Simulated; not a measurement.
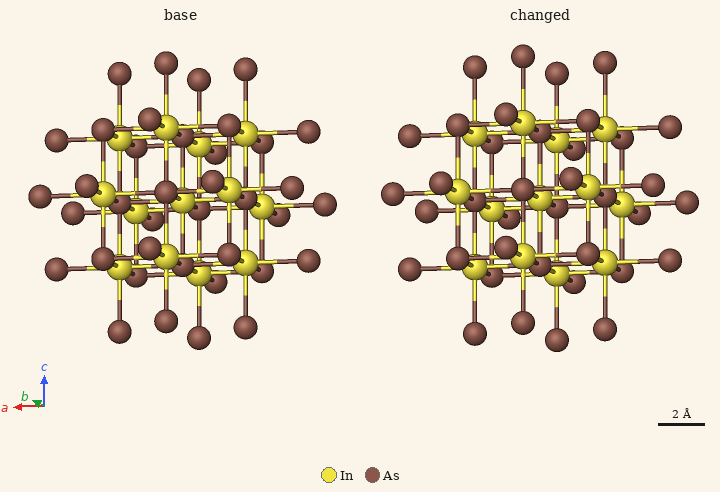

Left: a symmetric starting cell of InAs. Right: the same structure after one change, at the same scale. Style: ball-and-stick. Shown: the conventional cell (4 times the calculation's cell), from a free direction. Lengths and directions refer to the drawn axes.

Method: DFT PBEsol, scalar-relativistic, plane waves, PAW. (plane-wave cutoff 420 eV; k-point mesh 12 × 12 × 12; occupations gaussian; smearing width 0.1 eV; no spin polarisation)

Question: Which change leads from the left to the right?

Answer: All lengths are scaled by +3.3 % (volume +10.2 %), the atoms keeping their fractional coordinates. No relaxation follows. The starting cell wasn't computed here and needn't be at equilibrium, so pressure and forces aren't due to the change alone.

Question: How do the computed properties respond?

Answer: The pressure is −7.4 GPa (not all of it need come from the change, since the unchanged cell can be under pressure at this level too). All forces vanish by symmetry. Among the bonded contacts that change: As–In 2.877 → 2.972 Å. The space group stays Fm-3m (No. 225).

Run time: the PBEsol single point behind this (2 atoms in its input) took 5.7 s of wall time on one thread (processor not recorded). The command was `dft run input.yaml --threads 1 --pin off --max-ram 1331MiB --backend cpu --events-out ev --progress --plain --runs-dir out`. The program was a development build.
